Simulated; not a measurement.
## NiSi: band-structure calculation (part 2 of 2)

NiSi (4 atoms in the cell); DFT, LDA, PAW with the program's default frozen-core files, scalar-relativistic, spin-polarised; cutoff 420 eV, 11×10×7 k-mesh, Fermi–Dirac smearing of 0.05 eV, collinear spins. The structure derives from an entry of the Crystallography Open Database. It belongs to a series of runs on one base structure; here: PAW files in place of LAPW.

Geometry of the input (Å; fractional positions):
```
3.0266  0.0000  0.0000
0.0000  3.2735  0.0000
0.0000  0.0000  4.6978
Si 0.5000  0.5000  0.8423
Si 0.0000  0.0000  0.1577
Ni 0.5000  0.5000  0.3442
Ni 0.0000  0.0000  0.6558
```

**Output, continued**
```
  k-point 0 ↑: bands = ["-87.7248", "-87.7157", "-48.6800", "-48.6535", "-48.5549", "-48.5187", "-48.4814", "-48.4518", "1.6127", "7.3193", "8.9599", "11.2754", "11.8556", "12.4025", "12.5230", "12.6932", "12.8045", "12.8249", "13.0717", "13.4108", "13.4509", "14.3260", "16.1464", "18.3097", "20.5316", "20.7086", "22.1177", "23.0312", "23.5281"]
  k-point 1 ↑: bands = ["-87.7248", "-87.7157", "-48.6800", "-48.6536", "-48.5549", "-48.5187", "-48.4814", "-48.4518", "1.7234", "6.6735", "9.3487", "11.3155", "11.8221", "12.4051", "12.5309", "12.6903", "12.7500", "12.7948", "12.9971", "13.4022", "13.8883", "14.6457", "16.3815", "18.2262", "20.0522", "20.4986", "21.5855", "22.3851", "24.2316"]
  k-point 2 ↑: bands = ["-87.7248", "-87.7157", "-48.6799", "-48.6539", "-48.5548", "-48.5187", "-48.4814", "-48.4519", "2.0237", "5.6389", "9.7907", "11.4101", "11.7404", "12.4143", "12.5310", "12.5490", "12.6679", "12.7531", "12.8455", "13.3822", "15.2495", "15.3961", "16.9942", "18.0415", "18.8524", "20.4291", "20.5268", "21.2194", "24.6308"]
  k-point 143 ↓: bands = ["-87.7194", "-87.7194", "-48.6657", "-48.6657", "-48.5466", "-48.5466", "-48.4720", "-48.4720", "7.8481", "7.8481", "8.9430", "8.9430", "10.6324", "10.6324", "11.7734", "11.7734", "12.6085", "12.6085", "13.4015", "13.4015", "13.8408", "13.8408", "15.1561", "15.1561", "16.4503", "16.4503", "23.0384", "23.0384", "24.0899"]
--- Löwdin populations: 4 sites ---
  site symbol       q [e]    m [muB]
     0     Si      4.2245     0.0000
     1     Si      4.2245     0.0000
     2     Ni     17.5235    -0.0000
     3     Ni     17.5235    -0.0000
  spilling = 0.011456 (of n_electrons = 44.000000)
--- Bader charges: 4 sites ---
  site symbol  charge [e]  shift [e]    m [muB]
     0     Si      0.4345     0.0052     0.0000
     1     Si      0.4345     0.0052     0.0000
     2     Ni     -0.4346     0.0052     0.0000
     3     Ni     -0.4345     0.0052     0.0000
  estimated error of the sums over rays = 4.1e-4 e
```

**File bader_charges.tsv**
```
# site	symbol	x_ang	y_ang	z_ang	partial_charge_e	electrons	volume_ang3	relative_density_drop	shared_charge_e	partial_wave_shift_e	spin_moment_mub
# quadrature_error_electrons = 4.1e-4
0	Si	1.5133	1.6368	3.9569	0.43455	13.56545	11.38	-	0.43455	0.00523	0.00000
1	Si	0.0000	0.0000	0.7408	0.43454	13.56546	11.38	-	0.43454	0.00523	0.00000
2	Ni	1.5133	1.6368	1.6171	-0.43455	28.43455	11.90	-	-0.43455	0.00523	0.00000
3	Ni	0.0000	0.0000	3.0807	-0.43453	28.43453	11.90	-	-0.43453	0.00523	0.00000
```

**File populations.tsv**
```
# site	symbol	l	j	q_up	q_dn
# orbitals = lowdin
# n_electrons = 44.000000
# spilling = 0.011456
0	Si	0_3S	-	0.680284	0.680284
0	Si	1_3P	-	1.431942	1.431942
1	Si	0_3S	-	0.680284	0.680284
1	Si	1_3P	-	1.431942	1.431942
2	Ni	0_3S	-	0.994481	0.994481
2	Ni	0_4S	-	0.290696	0.290696
2	Ni	1_3P	-	2.997032	2.997032
2	Ni	2_3D	-	4.479543	4.479543
3	Ni	0_3S	-	0.994481	0.994481
3	Ni	0_4S	-	0.290696	0.290696
3	Ni	1_3P	-	2.997032	2.997032
3	Ni	2_3D	-	4.479543	4.479543
```

**File rho_z.tsv**
```
# z_ang	rho[e/angstrom^3]	rho_spin[e/angstrom^3]
# format = dft-planar-average/11
# lattice	3.026620000	0.000000000	0.000000000
# lattice	0.000000000	3.273500000	0.000000000
# lattice	0.000000000	0.000000000	4.697760000
# sites	4
# site	14	1.513310000	1.636750000	3.956923248
# site	14	0.000000000	0.000000000	0.740836752
# site	28	1.513310000	1.636750000	1.617062947
# site	28	0.000000000	0.000000000	3.080697053
0.000000	3.119287e-1	8.011281e-8
0.146805	3.087979e-1	7.822270e-8
0.293610	3.026416e-1	7.351412e-8
0.440415	2.991078e-1	6.755979e-8
0.587220	3.065738e-1	6.135920e-8
0.734025	3.317955e-1	5.485745e-8
0.880830	3.960113e-1	4.858213e-8
1.027635	5.494454e-1	4.346450e-8
1.174440	8.849541e-1	3.762649e-8
1.321245	1.497798e0	2.396501e-8
1.468050	2.253687e0	3.398659e-9
1.614855	2.622407e0	-6.589205e-9
1.761660	2.235296e0	5.243862e-9
1.908465	1.452685e0	2.685879e-8
2.055270	8.236664e-1	3.982924e-8
2.202075	5.007450e-1	4.250374e-8
2.348880	4.079756e-1	4.246533e-8
2.495685	5.007450e-1	4.250374e-8
2.642490	8.236664e-1	3.982924e-8
2.789295	1.452685e0	2.685878e-8
2.936100	2.235296e0	5.243862e-9
3.082905	2.622407e0	-6.589205e-9
3.229710	2.253687e0	3.398659e-9
3.376515	1.497798e0	2.396501e-8
3.523320	8.849541e-1	3.762649e-8
3.670125	5.494454e-1	4.346450e-8
3.816930	3.960113e-1	4.858213e-8
3.963735	3.317955e-1	5.485745e-8
4.110540	3.065738e-1	6.135920e-8
4.257345	2.991078e-1	6.755979e-8
4.404150	3.026416e-1	7.351412e-8
4.550955	3.087979e-1	7.822270e-8
```

**File v_z.tsv**
```
# z_ang	v_es[eV]	v_tot_up[eV]	v_tot_dn[eV]
# format = dft-planar-average/11
# xc	lda
# density_cutoff_ev	1680
# datasets	Si=:simpson_from_first_knot:soft:shift=-1875348	Ni=:simpson_from_first_knot:soft:shift=-2658411
# lattice	3.026620000	0.000000000	0.000000000
# lattice	0.000000000	3.273500000	0.000000000
# lattice	0.000000000	0.000000000	4.697760000
# sites	4
# site	14	1.513310000	1.636750000	3.956923248
# site	14	0.000000000	0.000000000	0.740836752
# site	28	1.513310000	1.636750000	1.617062947
# site	28	0.000000000	0.000000000	3.080697053
0.000000	9.437130e0	-1.652219e0	-1.652218e0
0.146805	8.693204e0	-2.466145e0	-2.466143e0
0.293610	7.069891e0	-4.313796e0	-4.313795e0
0.440415	5.362573e0	-6.355617e0	-6.355616e0
0.587220	3.944562e0	-8.125036e0	-8.125035e0
0.734025	2.861498e0	-9.540836e0	-9.540836e0
0.880830	1.834217e0	-1.087730e1	-1.087730e1
1.027635	9.159242e-1	-1.204301e1	-1.204301e1
1.174440	4.482293e-1	-1.266232e1	-1.266232e1
1.321245	6.550230e-1	-1.253822e1	-1.253822e1
1.468050	1.435177e0	-1.177667e1	-1.177667e1
1.614855	2.476523e0	-1.060903e1	-1.060903e1
1.761660	3.881913e0	-8.887874e0	-8.887873e0
1.908465	5.833303e0	-6.492010e0	-6.492009e0
2.055270	8.108371e0	-3.756226e0	-3.756226e0
2.202075	1.010700e1	-1.407067e0	-1.407066e0
2.348880	1.090831e1	-4.731656e-1	-4.731649e-1
2.495685	1.010700e1	-1.407067e0	-1.407066e0
2.642490	8.108371e0	-3.756226e0	-3.756226e0
2.789295	5.833303e0	-6.492010e0	-6.492009e0
2.936100	3.881913e0	-8.887874e0	-8.887873e0
3.082905	2.476523e0	-1.060903e1	-1.060903e1
3.229710	1.435177e0	-1.177667e1	-1.177667e1
3.376515	6.550230e-1	-1.253822e1	-1.253822e1
3.523320	4.482293e-1	-1.266232e1	-1.266232e1
3.670125	9.159242e-1	-1.204301e1	-1.204301e1
3.816930	1.834217e0	-1.087730e1	-1.087730e1
3.963735	2.861498e0	-9.540836e0	-9.540836e0
4.110540	3.944562e0	-8.125036e0	-8.125035e0
4.257345	5.362573e0	-6.355617e0	-6.355616e0
4.404150	7.069891e0	-4.313796e0	-4.313795e0
4.550955	8.693204e0	-2.466145e0	-2.466143e0
```

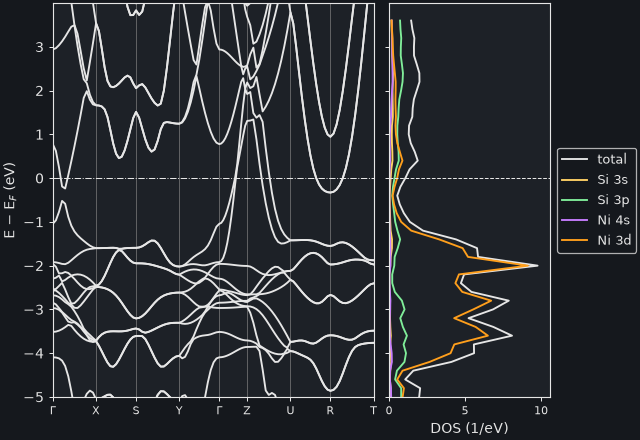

**Figure 1.** Band structure along Γ–X–S–Y–Γ–Z–U–R–T and density of states (projected on Löwdin-orthogonalised atomic shells), with energies from the Fermi level. Bands cross the Fermi level: a metal at this level of theory.

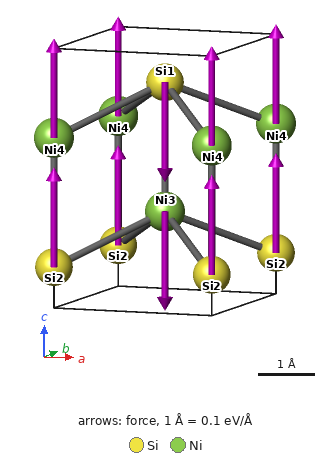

**Figure 2.** Forces on the atoms as pink arrows (ball-and-stick view of the cell of the calculation, seen slightly off an axis; atoms are numbered from 1 in the order of the input). The largest act on Si1, Si2 (0.18 eV/Å); Ni3, Ni4 (0.18 eV/Å). The geometry is not a stationary point of this energy.

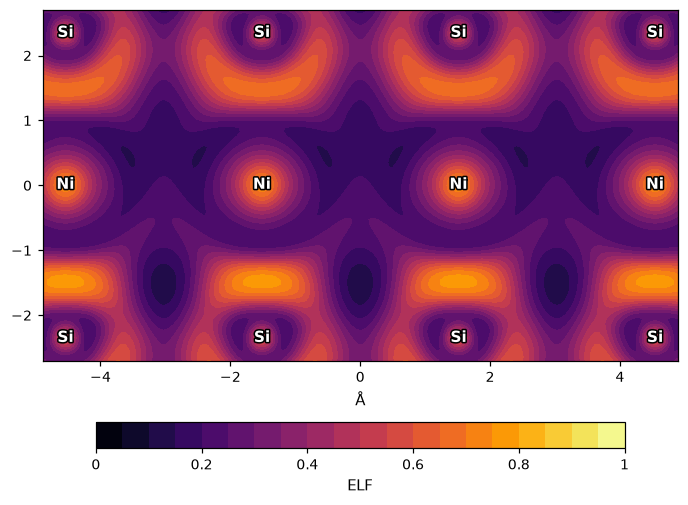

**Figure 3.** ELF on the (010) plane of the conventional cell. The section cuts through Si and Ni sites. Si–Ni (2.34 Å): the ELF is about 0.45 at the midpoint. The strong features right at Ni lie inside the PAW spheres (semicore, d or f shells) and say nothing about bonding. The plotted fields are those of the smooth pseudo-waves, so they aren't physical inside the PAW spheres.

**Summary**

- outcome: converged
- space group (tolerance 0.01 Å): Pmmn (59)
- electrons treated: 44
- free energy: −12766.1892 eV
- Fermi energy: 15.370 eV
- net moment of the cell: 0.00 μB
- integrated absolute moment: 0.00 μB
- pressure: −9.91 GPa
- field gradient V_zz (10²¹ V/m²): Si −3.43, Si −3.43, Ni −0.72, Ni −0.72
- electronic character: metal
- largest force (length of the vector): 0.181 eV/Å
- wall time: 74 s
- peak memory: 0.58 GiB

**Remarks**

The program warns: starting moments were lost or changed. The cell is under a tension of 9.9 GPa at this level, so it is not at its volume of zero pressure.

Hardware used: one thread of Arm Neoverse V2. The host was shared, and the program was a development build.
